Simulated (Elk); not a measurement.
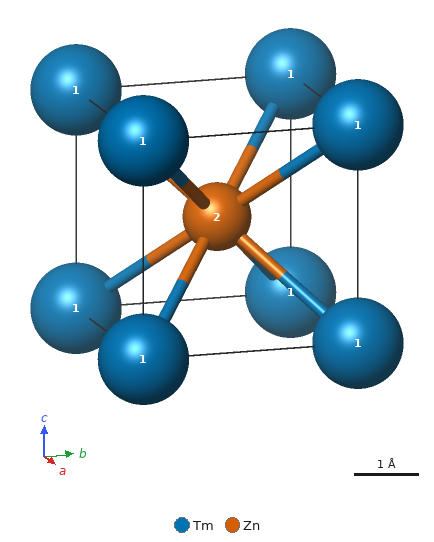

**Figure 1.** The structure as given in the input (ball-and-stick view of the cell of the calculation, seen slightly off an axis; atoms are numbered from 1 in the order of the input). An atom can appear more than once, as a periodic image. Near neighbours in the periodic cell (some may lie outside the picture): Tm has 8 Zn at 3.04 Å; Zn has 8 Tm at 3.04 Å.

# Single-point calculation, with input and output: TmZn (part 1 of 2)

- system: TmZn (2 atoms in the cell)
- method: DFT, TB-mBJ exchange potential with LDA correlation, all-electron APW+lo, Dirac cores, scalar-relativistic bands (Elk 11.2.3 (patched build))

The structure derives from an entry of the Crystallography Open Database. The run did not end well. It belongs to a series of runs on one base structure; here: TB-mBJ exchange potential.

### Standard output
```
┌─────────────────────────────────┐
│ Elk code version 11.2.3 started │
└─────────────────────────────────┘

┌──────────────────┐
│ Current task : 0 │
└──────────────────┘

Warning(init1): few empty states an atom for a second variation :    8.000000000
 they are its basis, with spin, DFT+U, afieldc (12 by default), in Hartree-Fock and RDMFT; 30 and more for pressures

Warning(linengy): could not find 1 linearisation energies in s.c. loop 3

Warning(occupy): minimum eigenvalue less than minimum linearisation energy :   -24.23277822      -5.022100000
 for s.c. loop 4

Warning(linengy): could not find 1 linearisation energies in s.c. loop 5

Warning(occupy): minimum eigenvalue less than minimum linearisation energy :   -15.54706019      -5.022100000
 for s.c. loop 5

Warning(linengy): could not find 3 linearisation energies in s.c. loop 6

Warning(occupy): minimum eigenvalue less than minimum linearisation energy :   -1261.464546      -5.022100000
 for s.c. loop 6

Warning(linengy): could not find 3 linearisation energies in s.c. loop 7

Warning(occupy): minimum eigenvalue less than minimum linearisation energy :   -609.8841561      -5.022100000
 for s.c. loop 7

Warning(linengy): could not find 4 linearisation energies in s.c. loop 8

Warning(occupy): minimum eigenvalue less than minimum linearisation energy :   -7629.484519      -5.022100000
 for s.c. loop 8

Warning(rhonorm): total charge density incorrect for s.c. loop 8
 Calculated :    98.53304061
 Required   :    99.00000000

Warning(linengy): could not find 4 linearisation energies in s.c. loop 9

Warning(occupy): minimum eigenvalue less than minimum linearisation energy :   -755.9268943      -5.022100000
 for s.c. loop 9

Warning(linengy): could not find 5 linearisation energies in s.c. loop 10

Warning(linengy): could not find 3 linearisation energies in s.c. loop 11

Warning(linengy): could not find 1 linearisation energies in s.c. loop 12

Warning(occupy): minimum eigenvalue less than minimum linearisation energy :   -8.585807506      -5.022100000
 for s.c. loop 14

Warning(linengy): could not find 5 linearisation energies in s.c. loop 15

Warning(occupy): minimum eigenvalue less than minimum linearisation energy :   -210.0459313      -5.022100000
 for s.c. loop 15

Warning(occupy): could not find Fermi energy

Warning(rhonorm): total charge density incorrect for s.c. loop 15
 Calculated :    102.0610324
 Required   :    99.00000000

Warning(linengy): could not find 5 linearisation energies in s.c. loop 16

Warning(occupy): could not find Fermi energy

Warning(linengy): could not find 5 linearisation energies in s.c. loop 17

Warning(occupy): minimum eigenvalue less than minimum linearisation energy :   -297.6972622      -5.022100000
 for s.c. loop 17

Warning(linengy): could not find 5 linearisation energies in s.c. loop 18

Warning(occupy): minimum eigenvalue less than minimum linearisation energy :   -144.0185258      -5.022100000
 for s.c. loop 18

Warning(rhonorm): total charge density incorrect for s.c. loop 18
 Calculated :    69.61423113
 Required   :    99.00000000

Warning(linengy): could not find 5 linearisation energies in s.c. loop 19

Warning(occupy): minimum eigenvalue less than minimum linearisation energy :   -173.5912673      -5.022100000
 for s.c. loop 19

Warning(rhonorm): total charge density incorrect for s.c. loop 19
 Calculated :    71.37136517
 Required   :    99.00000000

Warning(linengy): could not find 5 linearisation energies in s.c. loop 20

Warning(occupy): minimum eigenvalue less than minimum linearisation energy :   -112.2057856      -5.022100000
 for s.c. loop 20

Warning(rhonorm): total charge density incorrect for s.c. loop 20
 Calculated :    75.35235504
 Required   :    99.00000000

Warning(linengy): could not find 5 linearisation energies in s.c. loop 21

Warning(occupy): minimum eigenvalue less than minimum linearisation energy :   -94.10868392      -5.022100000
 for s.c. loop 21

Warning(rhonorm): total charge density incorrect for s.c. loop 21
 Calculated :    77.21683124
 Required   :    99.00000000

Warning(linengy): could not find 3 linearisation energies in s.c. loop 22

Warning(occupy): minimum eigenvalue less than minimum linearisation energy :   -77.26637718      -5.022100000
 for s.c. loop 22

Warning(rhonorm): total charge density incorrect for s.c. loop 22
 Calculated :    92.68937766
 Required   :    99.00000000

Warning(linengy): could not find 5 linearisation energies in s.c. loop 23

Warning(occupy): minimum eigenvalue less than minimum linearisation energy :   -574.0765665      -5.022100000
 for s.c. loop 23

Warning(rhonorm): total charge density incorrect for s.c. loop 23
 Calculated :    81.31142795
 Required   :    99.00000000

Warning(rdirac): maximum iterations exceeded

Warning(rdirac): maximum iterations exceeded

Warning(rdirac): maximum iterations exceeded

Warning(rdirac): maximum iterations exceeded

Warning(rdirac): maximum iterations exceeded

Warning(linengy): could not find 5 linearisation energies in s.c. loop 24

Warning(occupy): minimum eigenvalue less than minimum linearisation energy :   -3160.068676      -5.022100000
 for s.c. loop 24

Warning(rhonorm): total charge density incorrect for s.c. loop 24
 Calculated :    81.21843976
 Required   :    99.00000000

Warning(rdirac): maximum iterations exceeded

Warning(rdirac): maximum iterations exceeded

Warning(rdirac): maximum iterations exceeded

Warning(rdirac): maximum iterations exceeded

Warning(rdirac): maximum iterations exceeded

Warning(linengy): could not find 2 linearisation energies in s.c. loop 25

Warning(occupy): minimum eigenvalue less than minimum linearisation energy :   -79.15053524      -5.022100000
 for s.c. loop 25

Warning(rhonorm): total charge density incorrect for s.c. loop 25
 Calculated :    81.55084147
 Required   :    99.00000000

Warning(rdirac): maximum iterations exceeded

Warning(rdirac): maximum iterations exceeded

Warning(rdirac): maximum iterations exceeded

Warning(occupy): minimum eigenvalue less than minimum linearisation energy :   -28.93848979      -5.022100000
 for s.c. loop 26

Warning(rhonorm): total charge density incorrect for s.c. loop 26
 Calculated :    89.02864848
 Required   :    99.00000000

Warning(linengy): could not find 4 linearisation energies in s.c. loop 27

Warning(linengy): could not find 3 linearisation energies in s.c. loop 28

Warning(occupy): minimum eigenvalue less than minimum linearisation energy :  -0.1133271430E+11  -5.022100000
 for s.c. loop 28

Warning(occupy): not enough empty states for s.c. loop 28

Warning(rhonorm): total charge density incorrect for s.c. loop 28
 Calculated :    77.57405836
 Required   :    99.00000000

Warning(linengy): could not find 1 linearisation energies in s.c. loop 29

Warning(occupy): minimum eigenvalue less than minimum linearisation energy :   -6737399848.      -5.022100000
 for s.c. loop 29

Warning(occupy): not enough empty states for s.c. loop 29

Warning(linengy): could not find 1 linearisation energies in s.c. loop 30

Warning(occupy): minimum eigenvalue less than minimum linearisation energy :   -4463191331.      -5.022100000
 for s.c. loop 30

Warning(occupy): not enough empty states for s.c. loop 30

Warning(linengy): could not find 1 linearisation energies in s.c. loop 31

Warning(occupy): minimum eigenvalue less than minimum linearisation energy :   -988145600.3      -5.022100000
 for s.c. loop 31

Warning(linengy): could not find 1 linearisation energies in s.c. loop 32

Warning(occupy): minimum eigenvalue less than minimum linearisation energy :   -763688794.4      -5.022100000
 for s.c. loop 32

Warning(occupy): not enough empty states for s.c. loop 32

Warning(linengy): could not find 3 linearisation energies in s.c. loop 33

Warning(occupy): minimum eigenvalue less than minimum linearisation energy :   -239011462.4      -5.022100000
 for s.c. loop 33

Error(dsygvxi): diagonalisation failed
 DSYGVX returned INFO = 350
```

### INFO.OUT (set-up, first and last loops)
```
┌─────────────────────────┐
│ Elk code version 11.2.3 │
└─────────────────────────┘

All units are atomic (Hartree, Bohr, etc.)

┌─────────────────────────────────────────────────┐
│ Ground-state run starting from atomic densities │
└─────────────────────────────────────────────────┘

Lattice vectors :
   6.640497602       0.000000000       0.000000000
   0.000000000       6.640497602       0.000000000
   0.000000000       0.000000000       6.640497602

Reciprocal lattice vectors :
  0.9461919398       0.000000000       0.000000000
   0.000000000      0.9461919398       0.000000000
   0.000000000       0.000000000      0.9461919398

Unit cell volume      :    292.8207661
Brillouin zone volume :   0.8471059505

Muffin-tin inner radius fraction :   0.1000000000E-01

Nuclei treated as point charges

Species : 1 (Tm)
 parameters loaded from : Tm.in
 name : thulium
 nuclear charge    :   -69.00000000
 electronic charge :    69.00000000
 atomic mass :    307948.2263
 muffin-tin radius :    2.800000000
 number of radial points in muffin-tin :   1397
 inner part over the whole radius :   0.9880295416E-02
 number on inner part of muffin-tin    :   1017
 approximate nuclear radius :   0.9855047988E-04
 number of mesh points to nuclear radius :    553
 atomic positions (lattice), magnetic fields (Cartesian) :
  1 :   0.00000000  0.00000000  0.00000000    0.00000000  0.00000000 -0.50000000

Species : 2 (Zn)
 parameters loaded from : Zn.in
 name : zinc
 nuclear charge    :   -30.00000000
 electronic charge :    30.00000000
 atomic mass :    119233.3130
 muffin-tin radius :    2.400000000
 number of radial points in muffin-tin :    997
 inner part over the whole radius :   0.9970999804E-02
 number on inner part of muffin-tin    :    717
 approximate nuclear radius :   0.7484757725E-04
 number of mesh points to nuclear radius :    367
 atomic positions (lattice), magnetic fields (Cartesian) :
  1 :   0.50000000  0.50000000  0.50000000    0.00000000  0.00000000  0.00000000

Total number of atoms per unit cell :    2
Total muffin-tin volume :    149.8581584
 ratio of muffin-tin to unit cell volume :   0.5117743538

Spin treatment :
 spin-polarised
 global magnetic field (Cartesian) :    0.000000000       0.000000000       0.000000000
 collinear magnetisation in z-direction

Number of Bravais lattice symmetries :   48
Number of crystal symmetries         :   48
Crystal has inversion symmetry
Real symmetric eigensolver will be used

k-point grid :      9     9     9
k-point offset :    0.000000000       0.000000000       0.000000000
k-point set is reduced with full crystal symmetry group
Total number of k-points :       35

Muffin-tin radius times maximum |G+k| :    8.000000000
 using average radius
Maximum |G+k| for APW functions       :    3.076923077
Maximum (1/2)|G+k|²                   :    4.733727811
Maximum |G| for potential and density :    16.00000000
Constant for pseudocharge density :   11
 order of it for each species :   18  18
 order of it for pair densities of each species (exact exchange by exxq0 0: 19) :   15  11
Radial integration step length :    4

G-vector grid sizes :     35    35    35
Number of G-vectors :    20197

Maximum angular momentum used for
 APW functions            :   10
 outer part of muffin-tin :    7
 inner part of muffin-tin :    3

Total nuclear charge    :   -99.00000000
Total core charge       :    58.00000000
Total valence charge    :    41.00000000
Total excess charge     :    0.000000000
Total electronic charge :    99.00000000

Effective Wigner radius, rₛ :   0.8904837997

Number of empty states         :     16
Total number of valence states :     74
Total number of core states    :     58

Third-order local-orbitals added for an l without core states : T
Total number of local-orbitals :     56

Using Libxc version 7.0.0
Exchange-correlation functional :    100   208    12
 mgga_x_tb09; lda_c_pw
 gradient requirement :    6
 meta-GGA
 potential-only functional

Smearing type :    3
 Fermi-Dirac
Smearing width :   0.1000000000E-02
Effective electronic temperature (K) :    315.7750248

Mixing type :    1
 Adaptive linear mixing

Kohn-Sham potential initialised from atomic data

┌──────────────────────────────┐
│ Self-consistent loop started │
└──────────────────────────────┘

┌─────────────────┐
│ Loop number : 1 │
└─────────────────┘

Energies :
 Fermi                       :    -0.86645922056701E-01
 sum of occupied eigenvalues :     -9752.7033875062
 electron kinetic            :      17027.588196103
 core electron kinetic       :      16601.642546818
 Coulomb                     :     -32020.799653713
 Coulomb potential           :     -26280.403765878
 nuclear-nuclear             :     -1459.3752689305
 electron-nuclear            :     -34877.891390628
 Hartree                     :      4316.4670058456
 Madelung                    :     -18880.597770774
 xc potential                :     -499.85989664766
 xc effective B-field        :    -0.39403469302024E-02
 external B-field            :      0.0000000000000
 exchange                    :      0.0000000000000
 correlation                 :      0.0000000000000
 electron entropic           :    -0.12761589977540E-03
 total energy                :     -14993.211585226
 (external B-field energy excluded from total)

Density of states at Fermi energy :    41.04759377
 (states/Hartree/unit cell)
```

The Elk run behind this (2 atoms in its input) lasted 4.4 min of wall time on one thread of Arm Neoverse V2. Launch command: `OMP_NUM_THREADS=1 elk`. The host was shared with other jobs, which can slow a run.
